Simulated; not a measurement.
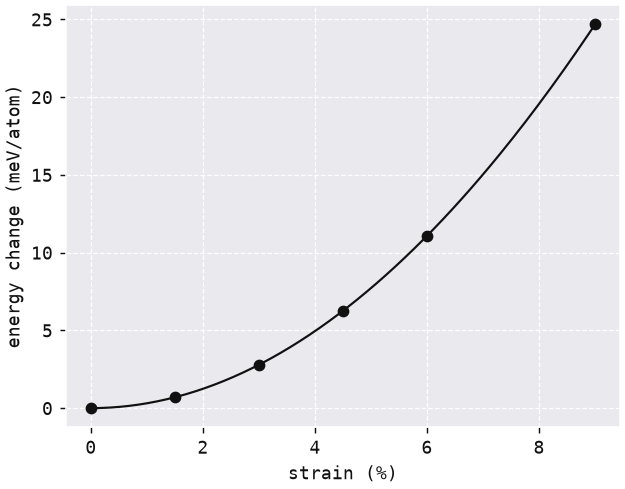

The figure shows the energy change against strain for Y₂In, space group P6_3/mmc (No. 194).

Structure:
```
CELL_PARAMETERS angstrom
5.32732 0.00000 0.00000
-2.66366 4.61360 0.00000
0.00000 0.00000 6.65270
ATOMIC_POSITIONS crystal
Y 0.33333 0.66667 0.75000
Y 0.66667 0.33333 0.25000
Y 0.00000 0.00000 0.00000
Y 0.00000 0.00000 0.50000
In 0.33333 0.66667 0.25000
In 0.66667 0.33333 0.75000
```

Computed with an electronic-structure code: energy, stress and cell of a relaxed crystal along a series of strains, atoms and what the cell freedom names relaxed within the symmetry; plane waves with PAW datasets, Γ-centred k mesh; energies extrapolated to zero smearing. Level: PBEsol, no spin polarisation.

- wave cutoff: 420 eV
- k mesh: 12×12×6
- occupations: Gaussian
- smearing width: 0.1 eV
- strain kind: shear ca
- cell freedom: cell held, c moved along a by strain times its height

Q: What does the energy change do across the range?

A: It rises from 0.00 meV/atom at strain 0.0 % to 24.68 meV/atom at 9.0 %.

Q: Is there a gap?

A: No, the levels on the k mesh show a metal at every point.

Wall time of the runs with 6 atoms in the input: PBEsol single point, 23 s on one thread of Intel Xeon Platinum 8488C (Sapphire Rapids); PBEsol relaxation (5 runs), 36 to 59 s each on one thread of AMD EPYC 9R45 (Zen 5). The times give a sense of scale, and aren't a controlled comparison. The hosts were shared with other jobs. The program was a development build.
